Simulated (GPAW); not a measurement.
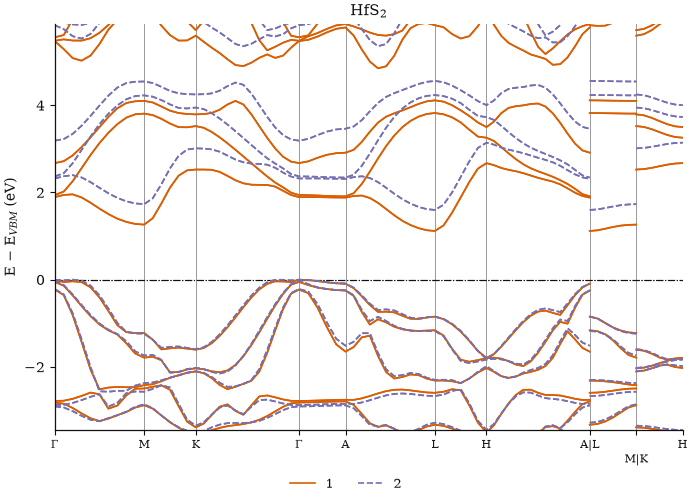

Band structures of CdI2-type HfS₂, space group P-3m1 (No. 164), 3 atoms in the cell (a = 3.640 Å, c = 6.056 Å (hexagonal axes)), by two methods on the same cell. Each is counted from its own valence-band top.

Question: Which curve is which? The methods: PW91+SOC, mBEEF+SOC.

Answer: 1 is PW91+SOC; 2 is mBEEF+SOC. PW91+SOC gives a gap of 1.12 eV along the path and mBEEF+SOC gives a gap of 1.60 eV along the path.

Settings. PW91+SOC: PAW data sets generated in the run's folder for this functional, spin-orbit coupling, no magnetisation, 6×6×3 k mesh, 600 eV cutoff, Fermi-Dirac smearing of 0.05 eV (GPAW 26.7.0). mBEEF+SOC: GPAW PAW data sets (gpaw-data 1.2.1), spin-orbit coupling, no magnetisation, 6×6×3 k mesh, 600 eV cutoff, Fermi-Dirac smearing of 0.05 eV (GPAW 26.7.0).

Bands are joined in order of energy. Spin-orbit coupling was added after a scalar SCF, so levels and gaps hold it while energy, forces, pressure and moments don't. This program's spin-orbit splittings come out too wide for heavy elements. The cell is a database's computed one. LDA, GGA and most meta-GGA functionals understate gaps. mBEEF+SOC: the PAW data sets were made with another functional.

Wall-clock times with 3 atoms in the input: PW91 band structure, 38 s; mBEEF band structure, 1.9 min. They ran on one thread of AMD EPYC 9R45 (Zen 5). The times give a sense of scale, and aren't a controlled comparison. The hosts were shared with other jobs.
